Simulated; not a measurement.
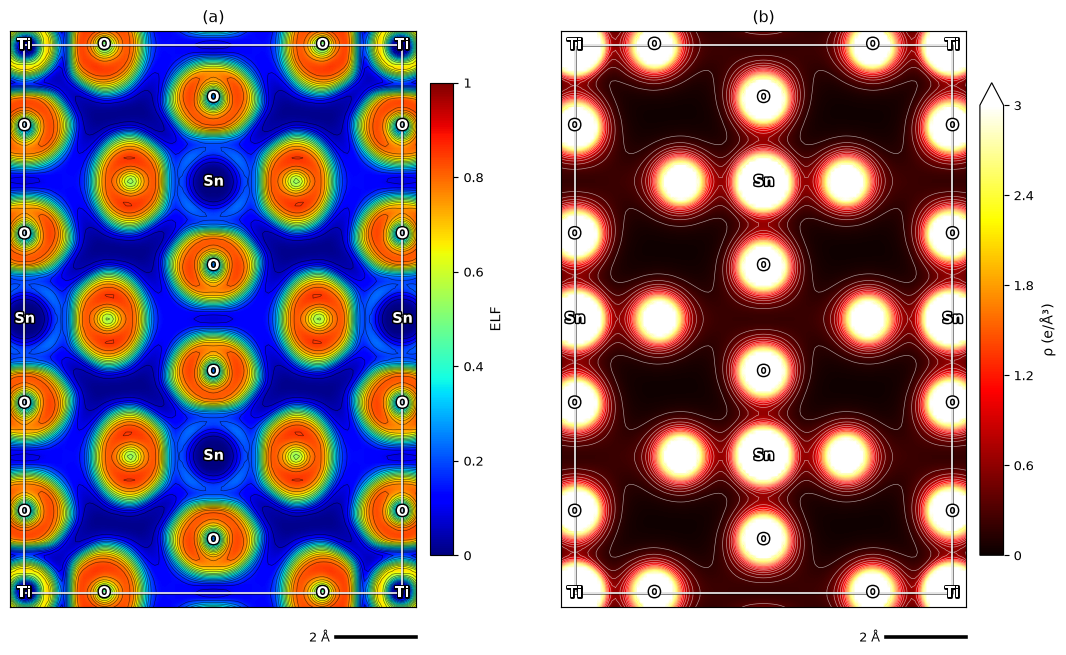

Figure 1: TiSn₁₅O₃₂ (cell charge −1, with a compensating background) (cell with a defect). (a) ELF; (b) valence charge density (pseudo) on the (011) plane of the calculation cell.

Spin-polarised.

Theory: DFT PBE, scalar-relativistic, plane waves, PAW.

The density is the valence pseudo-density of a PAW calculation; it isn't the true density close to the nuclei.

```yaml
crystal:
  lattice:
    - [-4.82719, -4.82719, -6.47630]
    - [4.82719, -4.82719, 6.47630]
    - [-4.82719, 4.82719, 6.47630]
  atoms:
    - { symbol: Ti, position: [0.00000, 0.87500, 0.37500] }
    - { symbol: Sn, position: [0.00000, 0.12284, 0.62284] }
    - { symbol: Sn, position: [0.00000, 0.37500, 0.87500] }
    - { symbol: Sn, position: [0.00000, 0.62716, 0.12716] }
    - { symbol: Sn, position: [0.50000, 0.87500, 0.87500] }
    - { symbol: Sn, position: [0.50000, 0.12500, 0.12500] }
    - { symbol: Sn, position: [0.50000, 0.37500, 0.37500] }
    - { symbol: Sn, position: [0.50000, 0.62500, 0.62500] }
    - { symbol: Sn, position: [0.00000, 0.50288, 0.49864] }
    - { symbol: Sn, position: [0.00000, 0.75136, 0.74712] }
    - { symbol: Sn, position: [0.00000, 0.99864, 0.00288] }
    - { symbol: Sn, position: [0.00000, 0.24712, 0.25136] }
    - { symbol: Sn, position: [0.50203, 0.50155, 0.00155] }
    - { symbol: Sn, position: [0.50203, 0.75048, 0.25048] }
    - { symbol: Sn, position: [0.49797, 0.99952, 0.49952] }
    - { symbol: Sn, position: [0.49797, 0.24845, 0.74845] }
    - { symbol: O, position: [0.00000, 0.72692, 0.52308] }
    - { symbol: O, position: [0.00000, 0.97232, 0.77817] }
    - { symbol: O, position: [0.00000, 0.22056, 0.02944] }
    - { symbol: O, position: [0.00000, 0.47183, 0.27768] }
    - { symbol: O, position: [0.49592, 0.72020, 0.02572] }
    - { symbol: O, position: [0.50000, 0.97162, 0.27838] }
    - { symbol: O, position: [0.50408, 0.22428, 0.52980] }
    - { symbol: O, position: [0.50000, 0.47162, 0.77838] }
    - { symbol: O, position: [0.00000, 0.02308, 0.22692] }
    - { symbol: O, position: [0.00000, 0.27817, 0.47232] }
    - { symbol: O, position: [0.00000, 0.52944, 0.72056] }
    - { symbol: O, position: [0.00000, 0.77768, 0.97183] }
    - { symbol: O, position: [0.50408, 0.02980, 0.72428] }
    - { symbol: O, position: [0.50000, 0.27838, 0.97162] }
    - { symbol: O, position: [0.49592, 0.52572, 0.22020] }
    - { symbol: O, position: [0.50000, 0.77838, 0.47162] }
    - { symbol: O, position: [0.18887, 0.85162, 0.35162] }
    - { symbol: O, position: [0.18887, 0.08724, 0.58724] }
    - { symbol: O, position: [0.19428, 0.34622, 0.84622] }
    - { symbol: O, position: [0.19428, 0.59806, 0.09806] }
    - { symbol: O, position: [0.69393, 0.84563, 0.84824] }
    - { symbol: O, position: [0.69393, 0.09569, 0.09830] }
    - { symbol: O, position: [0.69393, 0.34824, 0.34563] }
    - { symbol: O, position: [0.69393, 0.59830, 0.59569] }
    - { symbol: O, position: [0.81113, 0.66276, 0.16276] }
    - { symbol: O, position: [0.81113, 0.89838, 0.39838] }
    - { symbol: O, position: [0.80572, 0.15194, 0.65194] }
    - { symbol: O, position: [0.80572, 0.40378, 0.90378] }
    - { symbol: O, position: [0.30607, 0.65431, 0.65170] }
    - { symbol: O, position: [0.30607, 0.90437, 0.90176] }
    - { symbol: O, position: [0.30607, 0.15170, 0.15431] }
    - { symbol: O, position: [0.30607, 0.40176, 0.40437] }
```

Interpret the plot.

Answer. Atoms in the plane: Ti, Sn and O. Atoms just off the plane (O, 0.3 Å away) can leave unmarked features too. Ti–O (2.02 Å): ρ at the midpoint is about 0.6 e/Å³; the ELF peaks at about 0.85 in the valence shell of O, 0.6 Å from its nucleus, and is about 0.20 at the midpoint; no localised pair shows between them. Sn–O (2.11 Å): ρ is about 0.59 e/Å³ halfway; the ELF peaks at about 0.80 in the valence shell of O, 0.6 Å from its nucleus, and is about 0.25 at the midpoint; no shared electron pair shows on this line. Between the atoms the lowest density in this plane is 0.03 e/Å³. The ELF also peaks beside O, away from the bonds: lone-pair regions. The features right at Ti lie inside the PAW spheres, where the map follows smoothed inner orbitals and isn't to be read closely.

Does the calculation make it a metal, or give it a gap?

Answer. It has no gap at the Fermi level in this calculation.

Run time: the PBE relaxation behind this (48 atoms in its input) took 45 s (wall time) on 4 threads of Intel Xeon 6975P-C (Granite Rapids), with a peak memory of 3 GiB. Launch command: `dft run input.yaml --threads 4 --pin off --max-ram 6144MiB --backend cpu --events-out ev --progress --plain --runs-dir out`. The host was shared, and the program was a development build.
